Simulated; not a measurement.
**Band-structure calculation, with input and output: AgCl**

System: AgCl (C2/m, 4 atoms in the cell).
Method: DFT, PBE, plane waves, PAW, no spin polarisation.

The structure derives from a Materials Project entry. The geometry comes from this level: r2SCAN (a point of a series of strains). It belongs to a series of runs on one base structure; here: epitaxial_xy strain -4.8%.

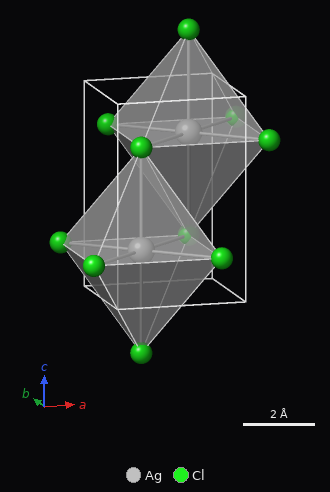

Fig. 1: The structure as given in the input (polyhedral view of the cell of the calculation, seen slightly off an axis; polyhedra are completed across the faces of the cell). An atom can appear more than once, as a periodic image.

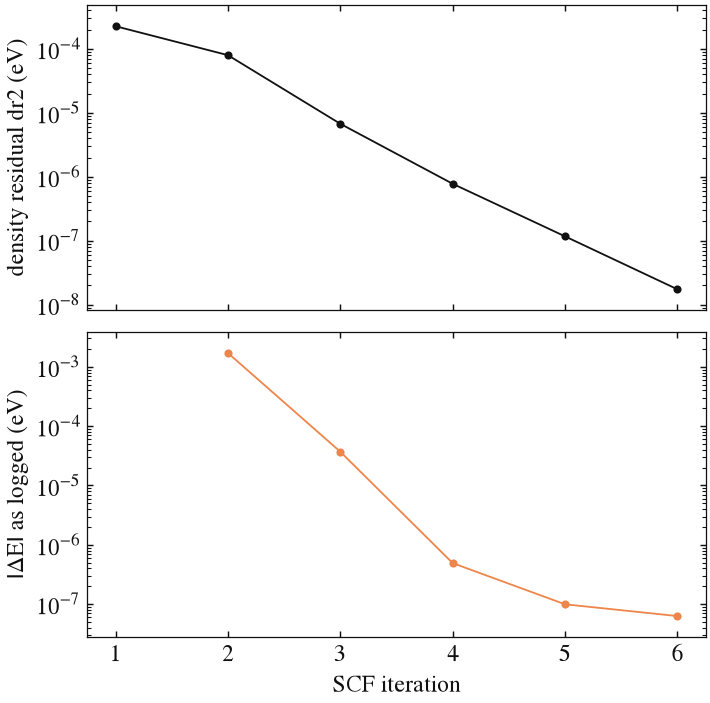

Fig. 2: Convergence of the self-consistent field: density residual dr2 and size of the energy change against the SCF iteration. The residual falls at every step.

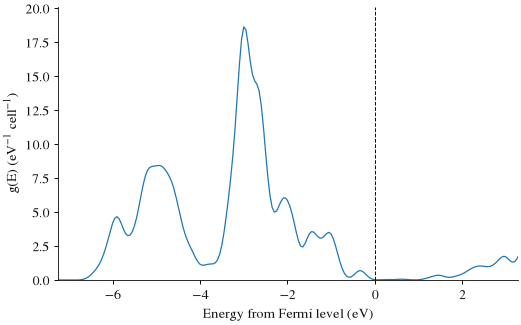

Fig. 3: Density of states (the curve is built from the levels of the k mesh with Gaussians 0.3 eV wide, which also blur the band edges), with energies from the Fermi level. Small ripples come from the finite k-point mesh.

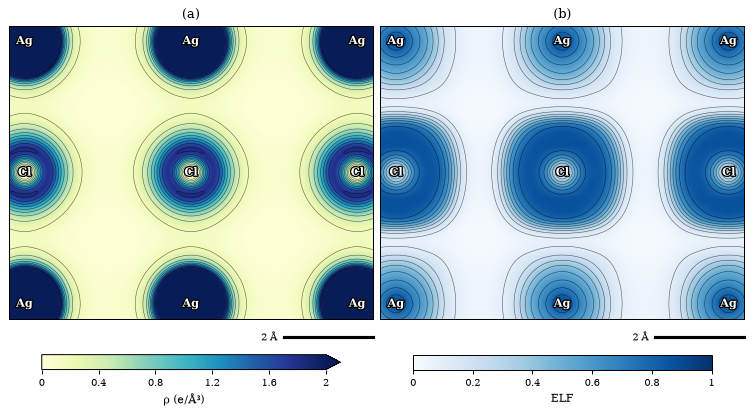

Fig. 4: (a) valence electron density; (b) electron localisation function on the (101̄) plane of the conventional cell. The section cuts through Ag and Cl sites. Away from the nuclei the density in this plane falls to 0.02 e/Å³ at its lowest. The strong features right at Ag lie inside the PAW spheres (semicore, d or f shells) and say nothing about bonding. The plotted fields are those of the smooth pseudo-waves, so they aren't physical inside the PAW spheres.

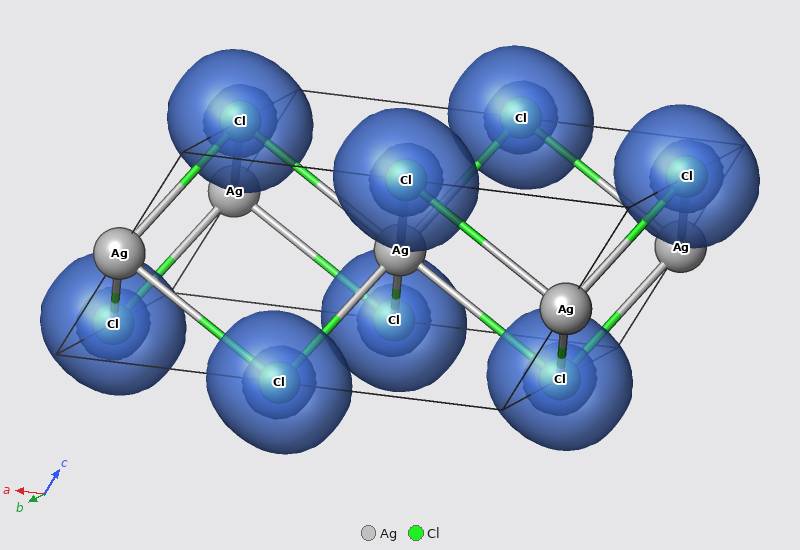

Fig. 5: Isosurface of the electron localisation function at 0.8 (blue), seen at an oblique angle. Core shells and regions of very low density are left out. Sticks mark near contacts. The outline is the cell set on symmetry axes. Profiles from the grid: Ag–Cl (2.64 Å): the ELF peaks at about 0.85 in the valence shell of Cl, 0.7 Å from its nucleus, and drops to about 0.10 between the two atoms, as expected for ionic bonding with no shared pair. Ag–Cl (2.95 Å): the ELF is about 0.10 at the midpoint, as expected for ionic bonding with no shared pair.

The input and output of the run follow.

### Input
```yaml
crystal:
  lattice:
    - [3.7267174228, 0.0, 0.2058404307]
    - [0.0, 3.7310661418, 0.0]
    - [-0.2597701219, 0.0, 5.8862459206]
  atoms:
    - { symbol: Ag, position: [0.2500548767, 0.25, 0.2500031849] }
    - { symbol: Ag, position: [0.7499451233, 0.75, 0.7499968151] }
    - { symbol: Cl, position: [0.7500376899, 0.75, 0.2499964645] }
    - { symbol: Cl, position: [0.2499623101, 0.25, 0.7500035355] }
kpoints:
  mp_grid: { grid: [6, 6, 6] }
  band_path:
    path:
      - [0.0, 0.0, 0.0]
      - [0.5000136275, 0.4999863725, 9.82862e-05]
      - [0.5000136275, 0.4999863725, 0.5000982814]
      - [0.5000136275, 0.0, 0.5000982814]
      - [0.24988252, 0.0, 1.000049109]
      - [0.7501447351, 0.0, 0.0001474537]
      - [0.7501447351, 0.2498688992, 0.0001474537]
      - [0.24988252, 0.2498688992, 1.000049109]
      - [0.0, 0.5, 0.5]
    npoints: 1
hamiltonian:
  xc: pbe
scf:
  occupations: { method: fermi_dirac, width: 0.02 }
  n_extra_bands: 5
output:
  forces: true
  stress: true
  eigenvalues: true
  write_density: true
  write_potential: true
  elf: true
  volumetric_format: npy
```

Run as:
```bash
dft run input.yaml --threads 4 --pin off --max-ram 4608MiB --backend cpu --events-out ev --progress --plain --runs-dir out
```

### What the program printed
```
scf.n_extra_bands = 5 over 26 filled bands (N_el = 52.0): the run solves 31 bands
Engine: dft, aarch64-unknown-linux-gnu
Pseudopotentials: kind: paw
Pseudopotential: Ag, paw, valence charge 19, recommended cutoff 420 eV (normal), Ag.paw
Pseudopotential: Cl, paw, valence charge 7, recommended cutoff 420 eV (normal), Cl.paw
Functional definition: PBE
  parameter kappa = 0.804
  parameter beta = 0.06672455060314922
  exchange = pbe_x(kappa = kappa, mu = beta*pi^2/3)
  correlation = pbe_c(beta = beta)
Crystal: 4 atoms, lattice volume = 82.046 Å³
Basis set: ecut = 420 eV, 1591 PW (Γ), exchange–correlation on 50×50×80 points (8 copies of the dense FFT grid, shifted against one another)
Bands: 31, of which v1, the nominal top of the filled ones, is band 26 counted from 1 (25 counted from 0)
Symmetry: 4 space group operations
Space group: P21/m (ITA 11), of the structure as read, at distance tolerance 4.3e-5 Å
k-points: 80 of 216
Non-local potential: Ag, projectors of the file, l = 0: 3, l = 1: 2, l = 2: 2, l = 3: 1
Non-local potential: Cl, projectors of the file, l = 0: 2, l = 1: 2, l = 2: 2
PAW form: soft (Blöchl's): semilocal exchange-correlation on the pseudo side does not see the compensation charge
PAW one-centre angular grid: Ag, 590 points (default); XC on 64 Gauss nodes
PAW one-centre angular grid: Cl, 110 points (default); XC on 64 Gauss nodes
Initial density: superposition of atomic densities (neutral atoms: chi_scale 0, normalization atom), corrected by the library's trained network
Initial wavefunctions: pseudopotential atomic-orbital guess
Functional: x = pbe(κ = 0.804, μ = 0.2195149727645171), c = pbe(β = 0.06672455060314922)
SCF iter   1: F=—  HF=-17341.642691 eV  |F-HF|=—  |Δ(HF+E_count)|=         —  Δρ=8.97e-4  dr2=2.26e-4  ethr=1.77e-3  ⟨swp⟩=6.0  Hψ=9377  notcnv=0
preconditioner: auto → Resta (q_TF=auto, 2.529 Å⁻¹)  ε∞=7.0  [insulator: Δε(μ)=0.596 eV  Ē_g=10.040 eV  σ=0.020 eV  W_gap=1.00  n_scr=20 (ndim 8)  ℏωp=24.6 eV  f_vac=0.031  D(μ)=0.00/eV (n_scr^D=0)  ε∞_Penn≈7.0]
SCF iter   2: F=—  HF=-17341.644405 eV  |F-HF|=—  |Δ(HF+E_count)|=   1.71e-3  Δρ=4.76e-4  dr2=7.97e-5  ethr=4.35e-7  ⟨swp⟩=3.0  Hψ=6477  notcnv=0  defer=17
SCF iter   3: F=—  HF=-17341.644442 eV  |F-HF|=—  |Δ(HF+E_count)|=   3.71e-5  Δρ=1.03e-4  dr2=6.74e-6  ethr=1.53e-7  ⟨swp⟩=2.0  Hψ=4283  notcnv=0  defer=17
SCF iter   4: F=—  HF=-17341.644441 eV  |F-HF|=—  |Δ(HF+E_count)|=   4.92e-7  Δρ=3.95e-5  dr2=7.77e-7  ethr=1.30e-8  ⟨swp⟩=2.0  Hψ=4321  notcnv=0  defer=17
SCF iter   5: F=—  HF=-17341.644441 eV  |F-HF|=—  |Δ(HF+E_count)|=   9.95e-8  Δρ=1.42e-5  dr2=1.17e-7  ethr=1.49e-9  ⟨swp⟩=2.9  Hψ=4513  notcnv=0  defer=17
SCF iter   6: F=-17341.644441 eV  HF=-17341.644441 eV  |F-HF|=4.33e-9  |Δ(HF+E_count)|=   6.30e-8  Δρ=5.22e-6  dr2=1.74e-8  ethr=1.92e-10  ⟨swp⟩=10.0  Hψ=15381  notcnv=0
SCF 1 converged in 6 iterations: F = -17341.644441 eV  dr2 = 1.74e-8
  greatest PAW one-centre occupation: 1.000 electrons in one spin orbital (limit 2), on the Ag atom at site 1 (counted from 0), in its partial waves of l = 0
NSCF: frozen V_eff on 9 k-points
SCF converged after 6 iterations
Free energy (F): -17341.644441 eV
Harris-Foulkes:  -17341.644441 eV  (|F-HF|=4.33e-9)
Internal energy: -17341.644441 eV  (E = F + TS)
E sigma→0 (E₀):  -17341.644441 eV
Fermi energy:    9.504325 eV
--- Per-component energies (eV) ---
  E_band       = -691.908347
  E_kinetic    = 1381.121931
  E_local      = -6334.064155  (includes V_loc(G=0)·N_el)
  E_nonlocal   = 224.976425
  E_hartree    = 2786.721841
  E_xc         = -581.367391
  E_vxc        = -710.301814  (∫ρ·V_xc dr)
  E_paw        = -9129.415214  (= ΣΔE_a)
  E_vpaw       = -827.088670  (= ΣTr[D̂ρ^β])
  E_aug_tail   = 0.000799  (compensation charges beyond the density's cutoff)
  E_ewald      = -5689.618678
  E_smearing   = -0.000000  (= −TS)
  E_closure    = 0.000000  (closes the sum)
  Σ components = -17341.644441   (vs F -17341.644441, Δ=0.00e0)
--- Forces (eV/Å), atoms counted from 1 ---
  atom   1  Ag    -0.00020177     0.00000000    -0.00001106
  atom   2  Ag     0.00020177    -0.00000000     0.00001106
  atom   3  Cl     0.00013866     0.00000000     0.00004490
  atom   4  Cl    -0.00013866    -0.00000000    -0.00004490
  max |Σ_I F_I| component: 0.00e0 eV/Å
--- Stress (GPa, compression-positive) ---
        6.581569       0.000000       0.209796
        0.000000       6.594353       0.000000
        0.209796       0.000000       1.951536
  P = ⅓ Tr σ = 5.0425 GPa (50.425 kbar)
--- Band table (eV; the first three rows and the last of 80) ---
  k-point 0: bands = ["-81.0863", "-81.0862", "-44.6280", "-44.6255", "-44.6225", "-44.6223", "-44.6216", "-44.6214", "-6.6932", "-6.2839", "4.2324", "5.6098", "5.6122", "5.6744", "5.9336", "6.1554", "6.1569", "6.1609", "6.1727", "6.2326", "6.2327", "6.2788", "6.4472", "6.6600", "6.6605", "6.7656", "9.7766", "11.2610", "16.8142", "17.1688", "19.3092"]
  k-point 1: bands = ["-81.0863", "-81.0862", "-44.6279", "-44.6257", "-44.6225", "-44.6223", "-44.6217", "-44.6215", "-6.6644", "-6.3095", "4.2085", "5.5645", "5.6103", "5.6127", "5.6915", "5.9152", "5.9804", "5.9809", "6.1638", "6.2705", "6.4109", "6.4123", "6.6751", "6.6757", "6.8787", "6.8887", "10.1235", "11.4154", "16.4736", "17.2370", "18.7471"]
  k-point 2: bands = ["-81.0863", "-81.0862", "-44.6274", "-44.6261", "-44.6223", "-44.6221", "-44.6219", "-44.6217", "-6.5864", "-6.3810", "4.2327", "4.9050", "5.6263", "5.6288", "5.7384", "5.8034", "5.8060", "5.8687", "6.1862", "6.2478", "6.5798", "6.5810", "6.6965", "6.6972", "7.0885", "7.1601", "10.9663", "11.7613", "15.7913", "16.8584", "17.4449"]
  k-point 79: bands = ["-81.0861", "-81.0861", "-44.6267", "-44.6267", "-44.6251", "-44.6251", "-44.6246", "-44.6246", "-6.1268", "-6.1268", "4.4267", "4.4267", "4.4269", "4.4269", "4.8989", "4.8989", "6.4075", "6.4075", "6.4081", "6.4081", "6.7236", "6.7236", "6.8023", "6.8023", "7.2624", "7.2624", "12.3662", "12.3662", "16.3703", "16.3703", "16.9443"]
```

### File bands.tsv
```
# k_distance	band_0	band_1	band_2	band_3	band_4	band_5	band_6	band_7	band_8	band_9	band_10	band_11	band_12	band_13	band_14	band_15	band_16	band_17	band_18	band_19	band_20	band_21	band_22	band_23	band_24	band_25	band_26	band_27	band_28	band_29	band_30
# fermi_ev = 9.504325
# lock_threshold_ev = 1e-6
# [0, 0, 0] at k_distance = 0.000000
# [0.5000136275, 0.4999863725, 0.0000982862] at k_distance = 1.190604
# [0.5000136275, 0.4999863725, 0.5000982814] at k_distance = 1.723836
# [0.5000136275, 0, 0.5000982814] at k_distance = 2.565822
# [0.24988252, 0, 1.000049109] at k_distance = 3.248888
# [0.7501447351, 0, 0.0001474537] at k_distance = 4.615019
# [0.7501447351, 0.2498688992, 0.0001474537] at k_distance = 5.035803
# [0.24988252, 0.2498688992, 1.000049109] at k_distance = 6.401934
# [0, 0.5, 0.5] at k_distance = 7.198066
# levels_relative_to = fermi_ev
# free_energy_ev = -17341.644441
# largest_residual_norms_ev = 5.779e-4 6.950e-4 6.210e-4 5.907e-4 6.357e-4 6.315e-4 5.240e-4 6.213e-4 6.008e-4 7.597e-4 1.055e-3 1.714e-3 1.308e-3 1.698e-3 1.112e-3 1.153e-3 8.376e-4 8.965e-4 5.370e-4 5.929e-4 6.602e-4 5.375e-4 5.509e-4 4.268e-4 7.640e-4 6.572e-4 1.251e-3 1.112e-3 1.082e-3 1.377e-3 1.366e-3
0.000000	-90.590632	-90.590532	-54.132373	-54.129816	-54.126831	-54.126653	-54.125958	-54.125765	-16.197503	-15.788193	-5.271965	-3.894504	-3.892125	-3.829908	-3.570758	-3.348921	-3.347382	-3.343405	-3.331662	-3.271771	-3.271610	-3.225485	-3.057108	-2.844354	-2.843787	-2.738738	0.272243	1.756666	7.309837	7.664506	9.804908
1.190604	-90.590404	-90.590404	-54.131041	-54.131041	-54.129631	-54.129631	-54.128583	-54.128583	-15.645914	-15.645914	-5.407262	-5.407262	-4.420461	-4.420461	-3.739806	-3.739806	-3.680827	-3.680827	-3.075324	-3.075324	-2.906628	-2.906628	-2.780861	-2.780861	-2.659113	-2.659113	1.596351	1.596351	7.034502	7.034502	8.391518
1.723836	-90.590403	-90.590403	-54.130984	-54.130984	-54.129388	-54.129388	-54.128897	-54.128897	-15.631135	-15.631135	-5.077703	-5.077702	-5.077353	-5.077351	-4.605431	-4.605425	-3.096799	-3.096798	-3.096172	-3.096169	-2.780759	-2.780759	-2.702013	-2.702013	-2.241960	-2.241959	2.861832	2.861833	6.865962	6.866004	7.439982
2.565822	-90.590500	-90.590489	-54.132186	-54.130672	-54.129695	-54.128364	-54.126128	-54.126071	-15.688273	-15.674719	-6.456325	-6.441268	-5.406193	-5.394459	-5.040467	-4.983293	-2.982441	-2.966865	-2.926379	-2.925581	-2.579372	-2.556323	-1.105121	-1.083810	-0.324584	-0.324018	3.337478	3.408302	6.153779	6.228642	6.324862
3.248888	-90.590573	-90.590502	-54.131969	-54.130203	-54.128126	-54.127472	-54.126548	-54.125943	-16.002138	-15.698820	-5.455101	-5.168105	-5.147517	-4.949099	-4.808883	-4.029422	-3.241508	-3.233176	-3.190082	-2.886133	-2.779737	-2.620912	-2.452510	-2.447320	-1.609883	-1.404296	2.099121	3.230151	6.660704	6.840806	7.441550
4.615019	-90.590573	-90.590502	-54.131969	-54.130204	-54.128126	-54.127472	-54.126548	-54.125943	-16.002173	-15.698837	-5.454932	-5.167901	-5.147534	-4.948997	-4.808771	-4.029350	-3.241556	-3.233227	-3.190096	-2.886128	-2.779787	-2.620976	-2.452522	-2.447359	-1.610090	-1.404497	2.098836	3.229903	6.661274	6.840558	7.441845
5.035803	-90.590518	-90.590468	-54.131605	-54.130354	-54.128282	-54.127875	-54.127708	-54.127220	-15.872341	-15.653410	-5.772850	-5.568127	-5.074064	-4.947001	-4.354019	-3.948811	-3.477868	-3.201009	-2.875034	-2.852376	-2.771239	-2.690944	-2.594133	-2.397921	-2.068255	-1.894266	3.182794	3.987414	6.458244	6.982674	7.486413
6.401934	-90.590518	-90.590468	-54.131605	-54.130354	-54.128282	-54.127875	-54.127708	-54.127220	-15.872319	-15.653402	-5.772898	-5.568138	-5.074103	-4.946972	-4.354047	-3.948806	-3.477881	-3.201000	-2.875035	-2.852379	-2.771223	-2.690938	-2.594122	-2.397934	-2.068252	-1.894264	3.182860	3.987384	6.458189	6.982570	7.486456
7.198066	-90.590494	-90.590494	-54.131448	-54.131448	-54.129213	-54.129213	-54.125908	-54.125908	-15.681018	-15.681018	-6.448613	-6.448613	-5.402790	-5.402790	-5.011096	-5.011096	-2.975813	-2.975813	-2.924754	-2.924754	-2.566790	-2.566790	-1.094466	-1.094466	-0.323438	-0.323438	3.372095	3.372095	6.192629	6.192629	6.382838
```

### File v_z.tsv
```
# z_ang	v_es[eV]	v_tot[eV]
# format = dft-planar-average/11
# xc	pbe
# density_cutoff_ev	1680
# datasets	Ag=:simpson_from_first_knot:soft	Cl=:simpson_from_first_knot:soft
# lattice	3.726717423	0.000000000	0.205840431
# lattice	0.000000000	3.731066142	0.000000000
# lattice	-0.259770122	0.000000000	5.886245921
# sites	4
# site	47	0.866940508	0.932766535	1.523051631
# site	47	2.600006793	2.798299606	4.569034721
# site	17	2.730236915	2.798299606	1.625928750
# site	17	0.736710386	0.932766535	4.466157601
0.000000	1.292162e1	6.672834e0
0.147299	1.278999e1	6.650508e0
0.294599	1.237399e1	5.739166e0
0.441898	1.154198e1	3.882795e0
0.589198	1.001796e1	1.195314e0
0.736497	7.621574e0	-2.527967e0
0.883796	4.620872e0	-6.797997e0
1.031096	1.640404e0	-1.094882e1
1.178395	-7.861776e-1	-1.429713e1
1.325694	-2.346727e0	-1.649983e1
1.472994	-2.885883e0	-1.724351e1
1.620293	-2.346671e0	-1.649978e1
1.767593	-7.860811e-1	-1.429704e1
1.914892	1.640527e0	-1.094873e1
2.062191	4.620981e0	-6.797918e0
2.209491	7.621586e0	-2.527985e0
2.356790	1.001785e1	1.195184e0
2.504089	1.154186e1	3.882667e0
2.651389	1.237389e1	5.739082e0
2.798688	1.278988e1	6.650457e0
2.945988	1.292152e1	6.672662e0
3.093287	1.278988e1	6.650457e0
3.240586	1.237389e1	5.739082e0
3.387886	1.154186e1	3.882667e0
3.535185	1.001785e1	1.195184e0
3.682484	7.621586e0	-2.527985e0
3.829784	4.620981e0	-6.797918e0
3.977083	1.640527e0	-1.094873e1
4.124383	-7.860811e-1	-1.429704e1
4.271682	-2.346671e0	-1.649978e1
4.418981	-2.885883e0	-1.724351e1
4.566281	-2.346727e0	-1.649983e1
4.713580	-7.861776e-1	-1.429713e1
4.860880	1.640404e0	-1.094882e1
5.008179	4.620872e0	-6.797997e0
5.155478	7.621574e0	-2.527967e0
5.302778	1.001796e1	1.195314e0
5.450077	1.154198e1	3.882795e0
5.597376	1.237399e1	5.739166e0
5.744676	1.278999e1	6.650508e0
```

### Key numbers

```json
{"quantity": "outcome", "value": "converged"}
{"quantity": "space group (tolerance 0.01 Å)", "value": "C2/m (12)"}
{"quantity": "electrons treated", "value": "52"}
{"quantity": "free energy", "value": "−17341.6444 eV"}
{"quantity": "Fermi energy", "value": "9.504 eV"}
{"quantity": "band gap", "value": "0.60 eV"}
{"quantity": "pressure", "value": "5.04 GPa"}
{"quantity": "largest force (length of the vector)", "value": "under 0.001 eV/Å"}
{"quantity": "hardware", "value": "4 threads of Arm Neoverse V1, 24 GiB of memory available, shared host"}
{"quantity": "wall time", "value": "5.2 s (CPU time 16 s)"}
{"quantity": "peak memory", "value": "0.46 GiB"}
```
